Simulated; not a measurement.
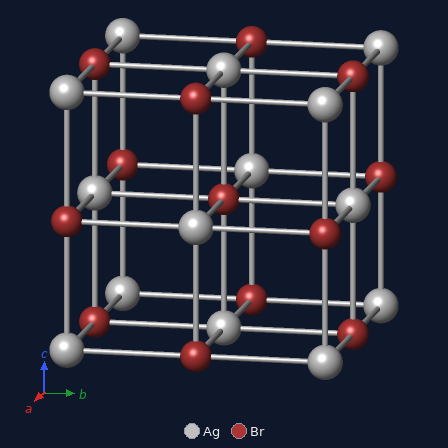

System: AgBr, space group Fm-3m (No. 225). The picture shows the conventional cell.

The given structure:
```yaml
crystal:
  lattice:
    - [0.00000, 2.92166, 2.92166]
    - [2.92166, 0.00000, 2.92166]
    - [2.92166, 2.92166, 0.00000]
  atoms:
    - { symbol: Ag, position: [0.00000, 0.00000, 0.00000] }
    - { symbol: Br, position: [0.50000, 0.50000, 0.50000] }
```

How it was computed, with an electronic-structure code: third-order Birch-Murnaghan fit to density functional energies at scaled volumes of the given relaxed cell, shape and atoms relaxed at each volume (as far as symmetry leaves them free); energies count from the fitted minimum; plane waves with PAW datasets, Γ-centred k mesh. Level: PBE, no spin polarisation.

- wave cutoff: 420 eV
- k mesh: 8×8×8
- occupations: Gaussian
- smearing width: 0.02 eV

Predict the energy above the minimum and pressure against volume. The volume takes the values 21.947, 22.695, 23.443, 24.191, 24.940, 25.688, 26.436, 27.434 Å³/atom.

A third-order Birch–Murnaghan fit gives V0 = 24.91 Å³/atom, B0 = 38.7 GPa and B′ = 5.4. The energy above the minimum is 55.7 meV/atom at volume 21.947 Å³/atom and 25.2 meV/atom at 27.434 Å³/atom; the lowest computed point is at volume 24.940 Å³/atom (0.0 meV/atom), and no other minimum shows. The pressure falls from 6.89 GPa at volume 21.947 Å³/atom to −2.89 GPa at 27.434 Å³/atom, and changes sign near 24.91 Å³/atom.

| volume (Å³/atom) | energy above the minimum (meV/atom) | pressure (GPa) |
| --- | --- | --- |
| 21.947 | 55.7 | 6.89 |
| 22.695 | 29.0 | 4.63 |
| 23.443 | 11.9 | 2.77 |
| 24.191 | 2.7 | 1.22 |
| 24.940 | 0.0 | −0.05 |
| 25.688 | 2.8 | −1.10 |
| 26.436 | 10.0 | −1.96 |
| 27.434 | 25.2 | −2.89 |

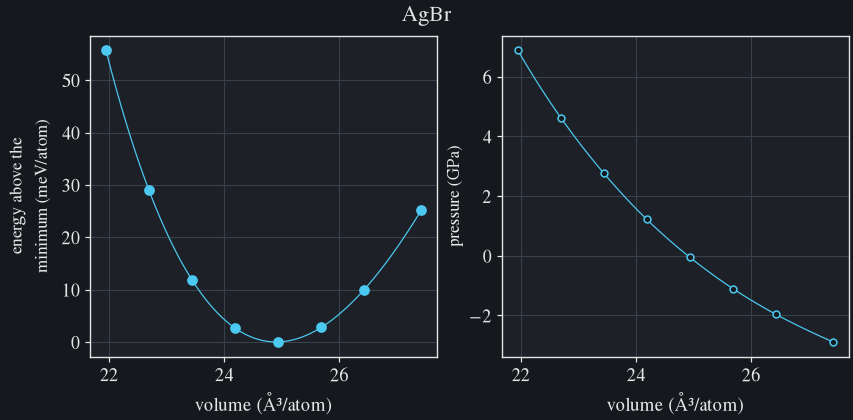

Note: a crossing between the sampled k points may be missed.

Wall time of the runs with 2 atoms in the input, where recorded: PBE single point (7 runs), 1.2 to 1.7 s each; PBE cell relaxation, 6 s. They ran on one thread of Arm Neoverse V2. Launch command: `dft run input.yaml --threads 1 --pin off --max-ram 2560MiB --backend cpu --events-out ev --progress --plain --runs-dir out`. This isn't a like-for-like benchmark. The hosts were shared, and the program was a development build.
